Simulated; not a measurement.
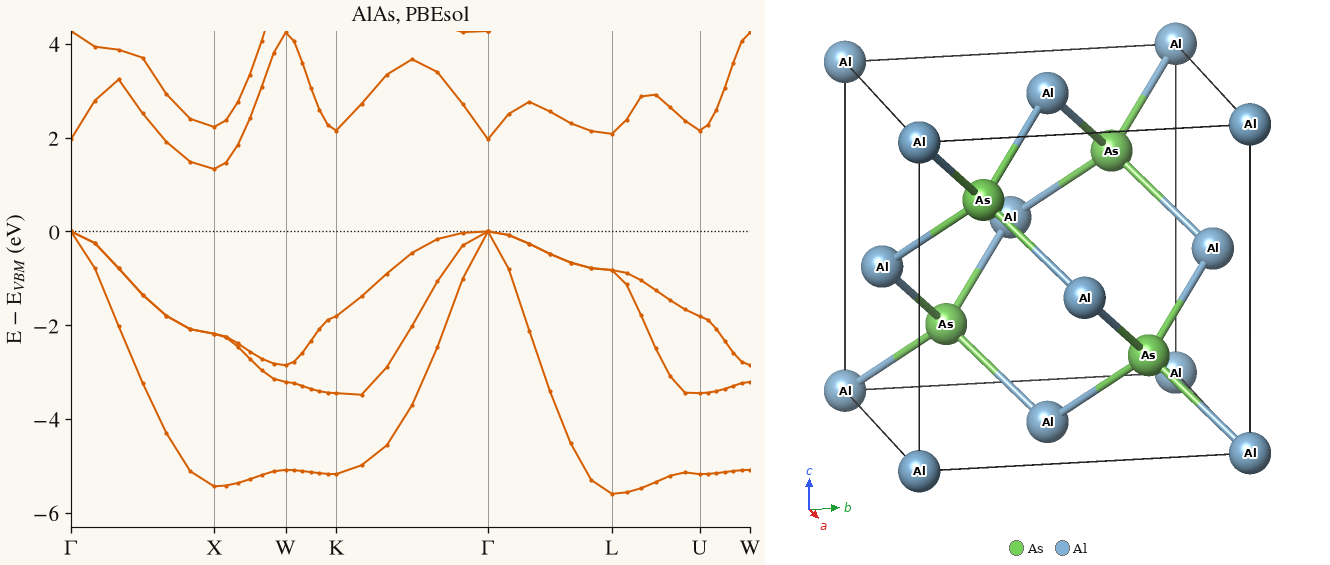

Band structure, beside the structure. Energies are counted from the top of the valence band. The path runs straight from each named point to the next. The path has few k points, so lines between them are rough.

System: zincblende AlAs, space group F-43m (No. 216), 2 atoms in the primitive cell.

```xyz
2
Lattice="0.0000 2.8304 2.8304 2.8304 0.0000 2.8304 2.8304 2.8304 0.0000" Properties=species:S:1:pos:R:3 pbc="T T T"
As    4.2456    4.2456    4.2456
Al    0.0000    0.0000    0.0000
```

Level of theory: PBEsol, all-electron LAPW, inner shells corrected to Dirac's equation, no spin polarisation, no spin-orbit coupling, 8×8×8 k mesh, Fermi-Dirac smearing of 0.05 eV.

Question: Metal, semiconductor or insulator, and what is the gap?

Answer: A semiconductor. The gap along this path is 1.33 eV and indirect, from the valence-band top at Γ to the conduction-band bottom at X; the smallest direct gap is 1.96 eV, at Γ.

Question: How many bands meet at the valence-band top?

Answer: Three bands meet at the valence-band top at Γ: it is triply degenerate (spin aside).

Question: What are the direct gaps at L, K and X?

Answer: The direct gaps are 2.90 eV at L, 3.96 eV at K and 3.51 eV at X.

Question: How much do the top valence band and the lowest conduction band disperse along the path?

Answer: The top valence band spans 2.9 eV and the lowest conduction band 2.9 eV.

Spin-orbit coupling is left out, which matters for As. LDA, GGA and most meta-GGA functionals understate gaps.

Run time: the PBEsol band structure behind this (2 atoms in its input) took 13 s of wall time on one thread of Arm Neoverse V1, with a peak memory of 0.26 GiB. Command: `dft run input.yaml --threads 1 --pin off --max-ram 3072MiB --backend cpu --events-out ev --progress --plain --runs-dir out`. The host was shared, and the program was a development build.
